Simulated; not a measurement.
System: Ba₂HfO₄, space group I4/mmm, 7 atoms in the cell.

Space group I4/mmm (No. 139). a = 4.167 Å, b = 4.167 Å, c = 13.481 Å, α = 90.00°, β = 90.00°, γ = 90.00°
```json
{"atom": "Ba", "site": "4e", "symmetry": "4mm", "x": "0.0000", "y": "0.0000", "z": "0.3524"}
{"atom": "Hf", "site": "2a", "symmetry": "4/mmm", "x": "0.0000", "y": "0.0000", "z": "0.0000"}
{"atom": "O", "site": "4c", "symmetry": "mmm.", "x": "0.0000", "y": "0.5000", "z": "0.0000"}
{"atom": "O", "site": "4e", "symmetry": "4mm", "x": "0.0000", "y": "0.0000", "z": "0.1561"}
```

DFT, r2SCAN, plane waves, PAW, no spin polarisation, 8×8×8 k mesh, 500 eV cutoff.

Predict the main features of the density of states.

There is a gap; over the k points computed it is 3.84 eV (indirect; the smallest direct gap is 4.04 eV). Within the window shown, the tallest peak of the filled states lies 0.4 eV under the valence-band top, at about 12 states per eV and cell.

Spin-orbit coupling is left out, which matters for Hf.

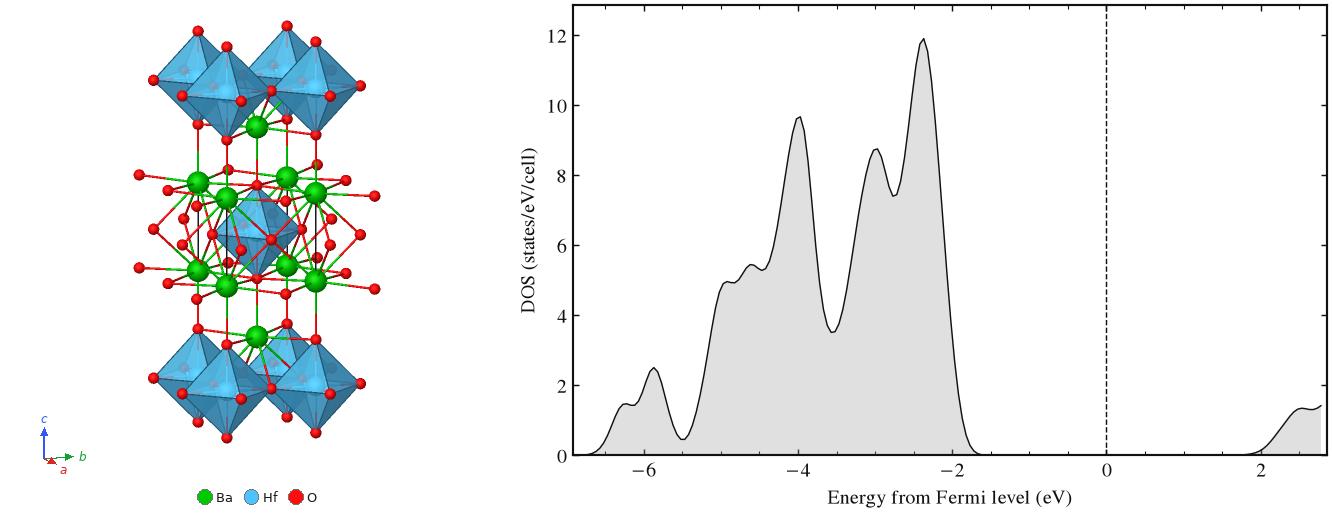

Density of states, beside the structure. Energies are counted from the Fermi level, put mid-gap where there is a gap. The curve is built from the levels of the k mesh with Gaussians 0.3 eV wide, which also blur the band edges.

Run time: the r2SCAN single point behind this (7 atoms in its input) took 16 s on 4 threads of Arm Neoverse V2. The command was `dft run input.yaml --threads 4 --pin off --max-ram 6451MiB --backend cpu --events-out ev --progress --plain --runs-dir out`. The host was shared with other jobs. The program was a development build.
